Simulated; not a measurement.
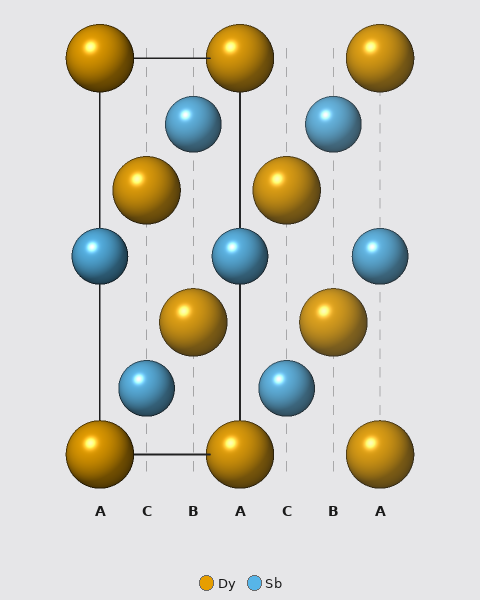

Projection along an edge of the hexagonal mesh, stacking direction [111] upwards. The dashed lines mark the three columns A (0, 0), B (1/3, 2/3) and C (2/3, 1/3). The box is the hexagonal cell of the face-centred cubic lattice. The sequence starts with the first layer at or above the cell's origin.

The compound is DySb (space group Fm-3m, No. 225), taken as the input geometry of an electronic-structure calculation (not necessarily at equilibrium).

Read off the stacking sequence over one period.

Dy(A) – Sb(C) – Dy(B) – Sb(A) – Dy(C) – Sb(B) (six layers in 10.72 Å).

How are the Sb layers alone stacked?

Sb layers alone: CAB, the cubic close-packed type.

Which positions between or in the Sb layers do the other atoms fill?

Dy: three octahedral sites (per hexagonal cell).

Time and hardware: the run behind this (2 atoms in its input) took 35 min on one thread (processor not recorded). The program was a development build.
